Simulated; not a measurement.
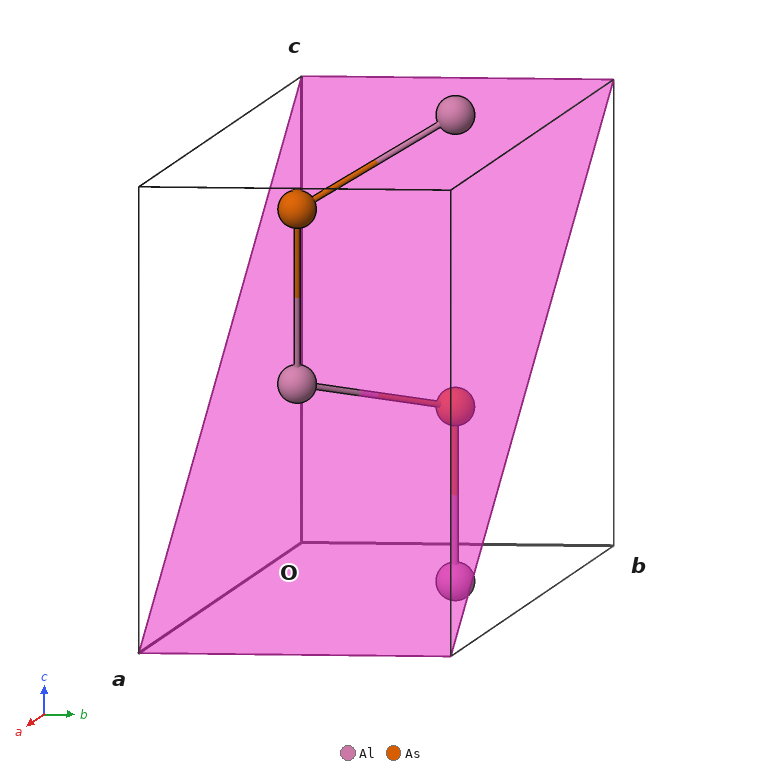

Crystal: AlAs, the end point of a relaxation at fixed volume with DFT PBE, scalar-relativistic, plane waves, PAW. Every member of one family of equally spaced planes, hx + ky + lz = a whole number, that cuts the unit cell is shaded (one member passes through the origin O, touching the cell only at an edge or corner). All values are computed from the atomic coordinates in the standard setting (tolerance 0.002 Å).

a = 4.121 Å, b = 4.121 Å, c = 6.771 Å, α = 90.00°, β = 90.00°, γ = 120.00°.

### Index the planes.

(1 0 1), in four indices (1 0 −1 1); the opposite sign names the same planes. The member next to the origin meets the axes a at 1, b never, c at 1.

### What is the spacing?

d = 3.157 Å.

### Which atoms of the cell lie in these planes (within 0.03 Å)?

No atom.

### The space group is No. 186, P6_3mc. How many reflections hkl are equivalent to this one (itself included), and does it occur?

12 reflections are equivalent in the Laue class 6/mmm. The space group allows the reflection.

Timing: the PBE fixed-volume relaxation behind this (4 atoms in its input) took 12 s on one thread of Arm Neoverse V2. Launch command: `dft run input.yaml --threads 1 --pin off --max-ram 2560MiB --backend cpu --events-out ev --progress --plain --runs-dir out`. The host was shared, and the program was a development build.
